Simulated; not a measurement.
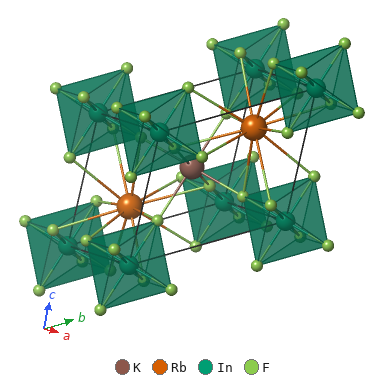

System: KRb₂InF₆, space group Fm-3m (No. 225). The picture shows the cell.

The given structure:
```xyz
10
Lattice="0.0000 4.5605 4.5605 4.5605 0.0000 4.5605 4.5605 4.5605 0.0000" Properties=species:S:1:pos:R:3 pbc="T T T"
K     4.5605    4.5605    4.5605
Rb    2.2803    2.2803    2.2803
Rb    6.8408    6.8408    6.8408
In    0.0000    0.0000    0.0000
F     4.5605    4.5605    2.0711
F     4.5605    4.5605    7.0499
F     2.0711    4.5605    4.5605
F     7.0499    4.5605    4.5605
F     4.5605    2.0711    4.5605
F     4.5605    7.0499    4.5605
```

Calculation: Born effective charges by linear response at the zone centre, in units of the proton charge, Cartesian axes of the given cell; DFT, r2SCAN, plane waves, PAW. Level: r2SCAN, no spin polarisation.

periodic directions 3; potentials PAW; wave cutoff 500 eV; k mesh 4×4×4.

Predict the mean Born effective charge of each atom. The cases: K; Rb 1; Rb 2; In; F 1; F 2; F 3; F 4; F 5; F 6.

The largest in size is that of In, 2.88 e, and the charges add up to 0.00 e. F 1, F 2, F 3, F 4, F 5 and F 6 are equally anisotropic; for F 1: its diagonal components run from −1.46 to −0.90 e.

```tsv
atom	mean Born effective charge (e)	Born charge xx (e)	Born charge zz (e)
K	1.215	1.215	1.215
Rb 1	1.206	1.206	1.206
Rb 2	1.206	1.206	1.206
In	2.878	2.878	2.878
F 1	-1.084	-0.898	-1.456
F 2	-1.084	-0.898	-1.456
F 3	-1.084	-1.456	-0.898
F 4	-1.084	-1.456	-0.898
F 5	-1.084	-0.898	-0.898
F 6	-1.084	-0.898	-0.898
```

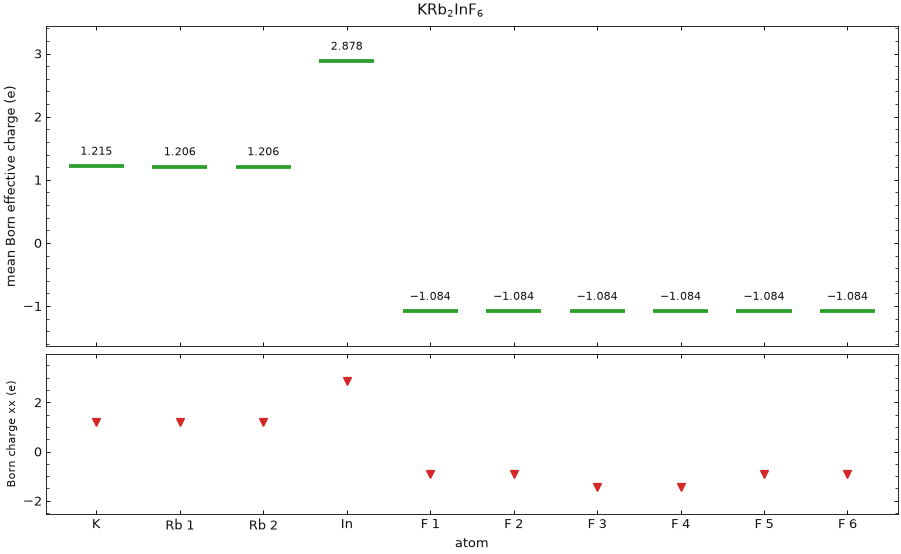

Note: empty bands loosely converged; reference bands not vouched for.

Run time: the run behind this (10 atoms in its input) took 15 s (wall time) on one NVIDIA H100 GPU, with 2 threads of AMD EPYC 7R13 (Zen 3). The host was shared, and the program was a development build.
